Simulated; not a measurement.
YB2. A set of calculations on one system.

Space group P6/mmm.

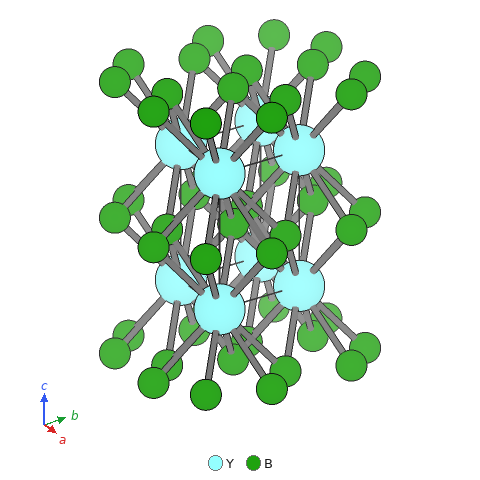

The conventional cell.

```
Y B
1.0
     3.30420    0.00000    0.00000
    -1.65210    2.86152    0.00000
     0.00000    0.00000    3.84650
Y B
1 2
Cartesian
  0.0000 0.0000 0.0000
  0.0000 1.9077 1.9232
  1.6521 0.9538 1.9232
```

All numbers below come from DFT PBE, scalar-relativistic, plane waves, PAW.

Core electrons are frozen (PAW), so the maps are meaningful between the atoms, not at the nuclei.

### 1. Bonding charge

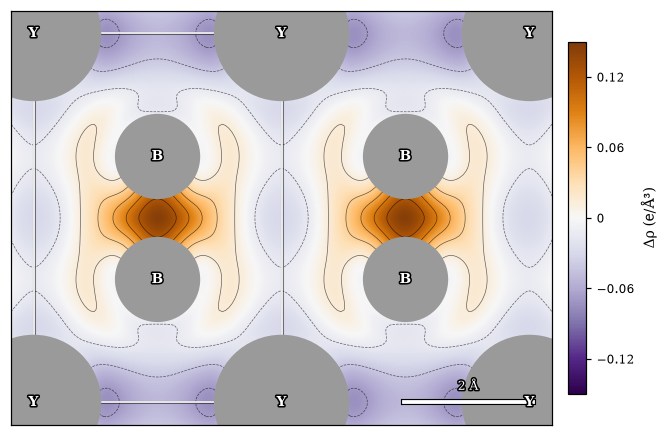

*Deformation density (self-consistent density less superposed neutral spherical atoms): a map on the (110) plane of the conventional cell, with grey discs over the atomic cores. Cores are masked to 1.0 Å (Y) and 0.7 Å (B).*

Q: What does the deformation density say about the bonding?

A: B–B (1.91 Å): Δρ is +0.14 e/Å³ at the midpoint, where it peaks: a build-up of bond charge.
- B–Y (2.71 Å): Δρ is −0.010 e/Å³ at the midpoint, so little or no bond charge builds up halfway.
- Y–Y (3.30 Å): Δρ is −0.03 e/Å³ at the midpoint (this contact isn't in the plane drawn).
- Over the whole cell, outside the masked cores, the largest gain, 0.14 e/Å³, lies 1.0 Å from a boron nucleus, and the largest loss, 0.07 e/Å³, lies 1.2 Å from an yttrium nucleus.
- The rearranged charge, half the integral of |Δρ|, is about 0.15 e an atom.
- Bader charges: Y +1.56 and B −0.78 e. Among metals such charges hang on how the charge between the atoms is shared out.

### 2. States by energy

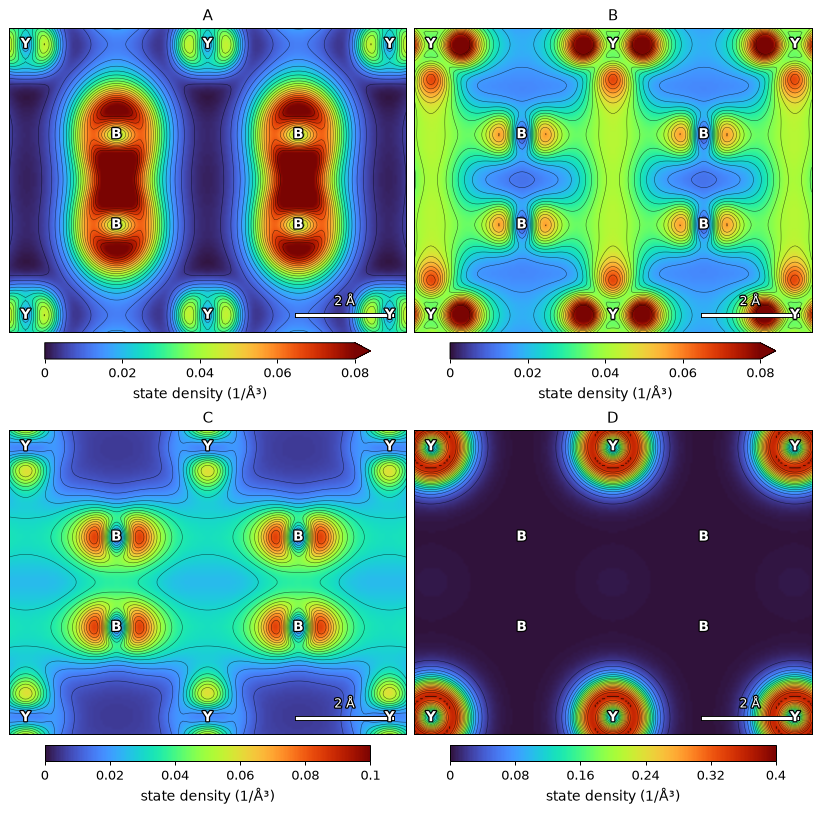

YB2: densities of the states in four energy windows, on the (110) plane of the conventional cell.

Q: Match the panels to the energy ranges (zero at the Fermi level): −21.8 to −20.6 eV, −10.6 to −7.1 eV, −1.2 to 0.0 eV and 0.0 to +1.2 eV.

A: Panel A: −10.6 to −7.1 eV, the lower third of the occupied valence band, mainly B 2s (50 %), B 2p (20 %) and Y 4d (15 %).
Panel B: 0.0 to +1.2 eV, the empty states just over the Fermi level, mainly Y 4d (70 %) and B 2p (25 %).
Panel C: −1.2 to 0.0 eV, the filled states just under the Fermi level, mainly B 2p (55 %) and Y 4d (40 %).
Panel D: −21.8 to −20.6 eV, a separate group of bands (semicore or deep states), mainly Y 4p (95 %).
The characters are Löwdin shares on a minimal set of atomic orbitals. At the bottom of an sp band the diffuse p orbitals of such a set take a share of s-like charge between the atoms, so the p share there is overstated.

### 3. Change of volume

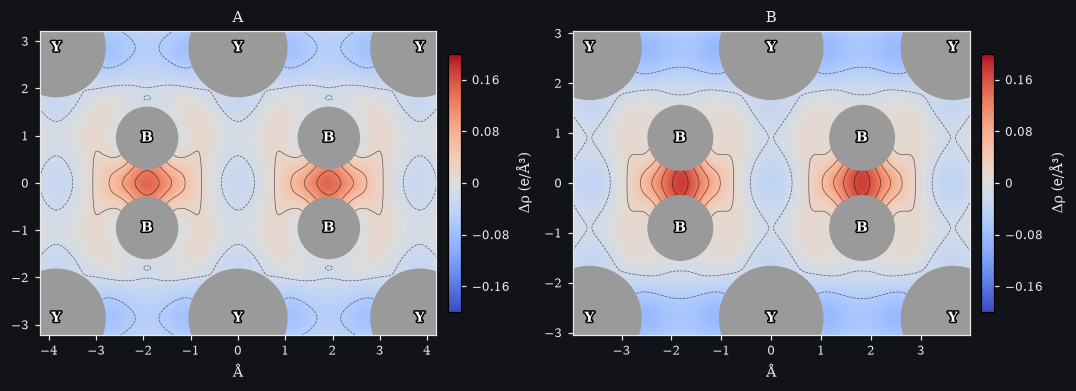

YB2: deformation density on the (110) plane of the conventional cell at two volumes, with the same fractional coordinates and one colour scale. Grey discs cover the cores.

Q: Which panel is the larger cell, by how much, and what changes?

A: A is the larger cell: B has 85 % of the volume of A.
From A to B, B–B goes from 1.91 to 1.81 Å, and Δρ at its midpoint from +0.14 to +0.17 e/Å³.
From A to B, B–Y goes from 2.71 to 2.57 Å, and Δρ at its midpoint from −0.010 to −0.016 e/Å³.
The pressure is 0 GPa in A and 35 GPa in B.
The rearranged charge is 0.15 e an atom in A and 0.16 e in B.

### 4. Putting it together

The two pressures give a mean stiffness −ΔP/Δln V of about 219 GPa over this range, with the atoms held at their fractional positions.

Run times: 3 timed runs behind this (inputs of 3 atoms) took 1.9 to 13 s of wall time each, on one thread of Intel Xeon 6975P-C (Granite Rapids). Launch command: `dft run input.yaml --threads 1 --pin off --max-ram 2560MiB --backend cpu --events-out ev --progress --plain --runs-dir out`. The hosts were shared, and the program was a development build.
